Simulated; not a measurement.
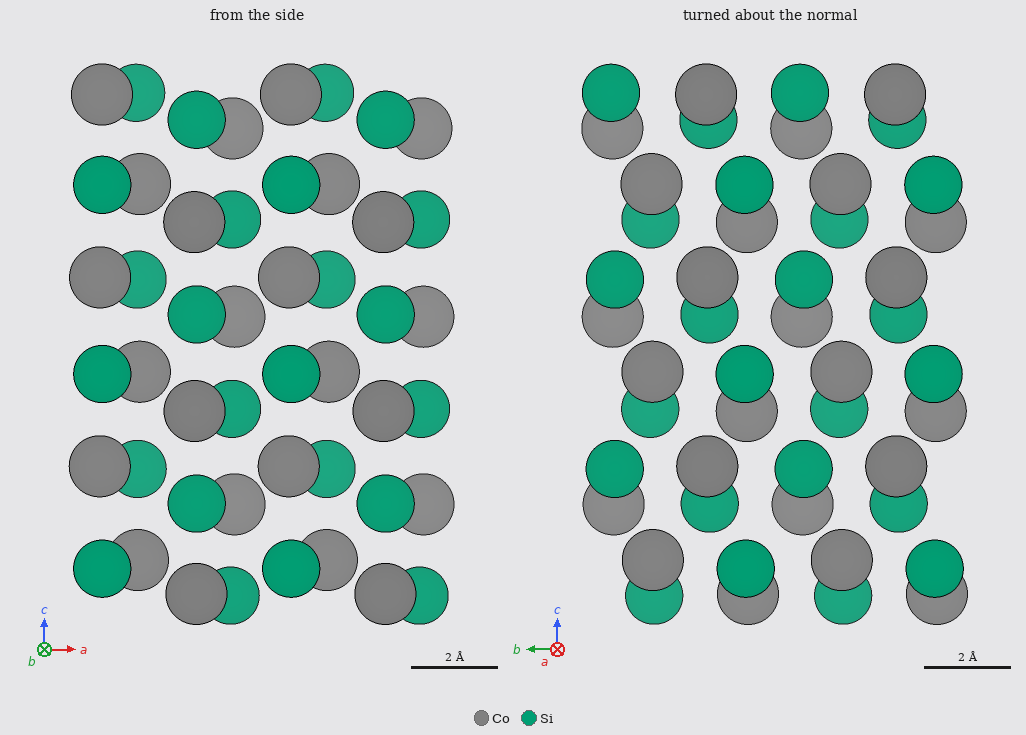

A spheres-only picture of a periodic slab, seen from the side and turned about the normal. The surface normal points up in side views; the vacuum is left out. 2×2 cells are drawn in the plane, with atoms at the edges repeated.

The cell holds 12 Co, 12 Si. The slab was cut from bulk CoSi (P2_13).

**With which atoms do the two faces end?**

The top face ends in Co and Si, the bottom face in Co and Si. The two faces are alike.

**What is the thickness of the slab?**

About 12 Å from the lowest to the highest atom.

**State the number of planes and their content from above.**

Twelve planes: CoSi / CoSi / CoSi / CoSi / CoSi / CoSi / CoSi / CoSi / CoSi / CoSi / CoSi / CoSi.

**On which plane does the slab lie?**

(1 0 0).

Level of theory: DFT PBE, scalar-relativistic, plane waves, PAW. Settings were plane waves up to 420 eV, an 8×8×1 sampling of the Brillouin zone, Gaussian smearing of 0.1 eV, no spin polarisation (a spin-restricted run, not always the ground state).

**How much energy takes an electron from the Fermi level to the vacuum on each side?**

4.54 eV on both faces.

Origin of the cell: a structure based on an entry of the Materials Project, from which, or from its relaxed cell, a slab was cut. The atoms were relaxed in a fixed cell with DFT PBE, scalar-relativistic, plane waves, PAW.

Run time: the PBE relaxation behind this (24 atoms in its input) took 13 min on 4 threads of Arm Neoverse V2, with a peak memory of 3.1 GiB. The command was `dft run input.yaml --threads 4 --pin off --max-ram 8192MiB --backend cpu --events-out ev --progress --plain --runs-dir out`. The host was shared with other jobs. The program was a development build.
